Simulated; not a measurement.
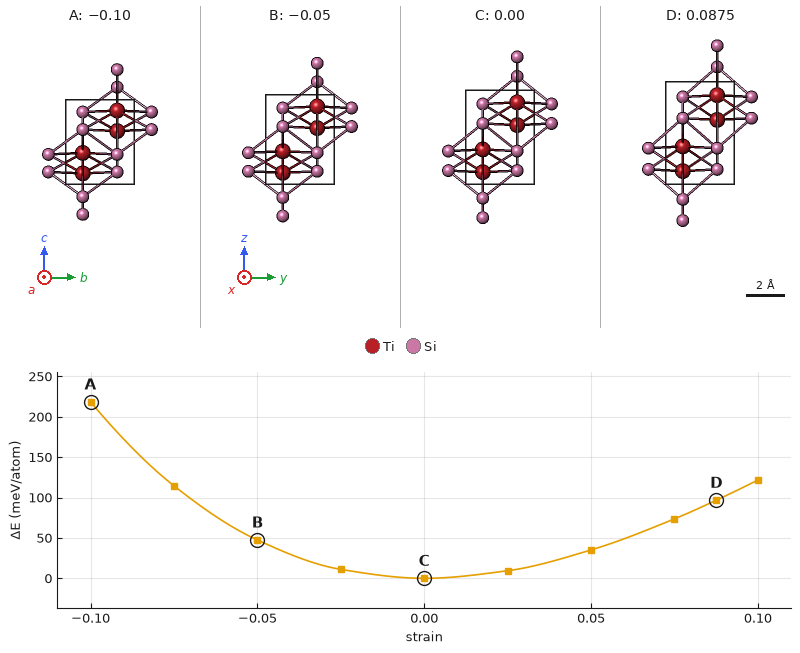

A crystal of TiSi (Pnma): the cell is strained along z alone, with the atoms kept at their fractional coordinates. x, y and z are the Cartesian axes of the input. The lettered frames are marked on the plot. A ball-and-stick model of the cell of the calculation, seen along the a axis.

Computed with DFT PBEsol, scalar-relativistic, plane waves, PAW. (plane-wave cutoff 420 eV; k-point mesh 6 × 12 × 8; occupations gaussian; smearing width 0.15 eV; no spin polarisation). Energies (free energies at the smearing named) are counted from the relaxed crystal.

> Read off the main features of the energy profile.

Of the computed points the lowest is at the strain 0.00, 0.0 meV/atom. The end points stand at 218.5 meV/atom (−0.10) and 121.7 meV/atom (0.10). The distortion keeps the space group Pnma. At the strain −0.10 the cell of the drawing goes c 4.964 → 4.467 Å.

Cost: 10 of the runs behind this (PBEsol single point; inputs of 8 atoms) took 21 to 44 s of wall time each (median 35 s), on 2 threads of Arm Neoverse N1 or Intel Xeon Platinum 8259CL (Skylake/Cascade Lake). The hosts were shared, so the times are rough. The program was a development build.
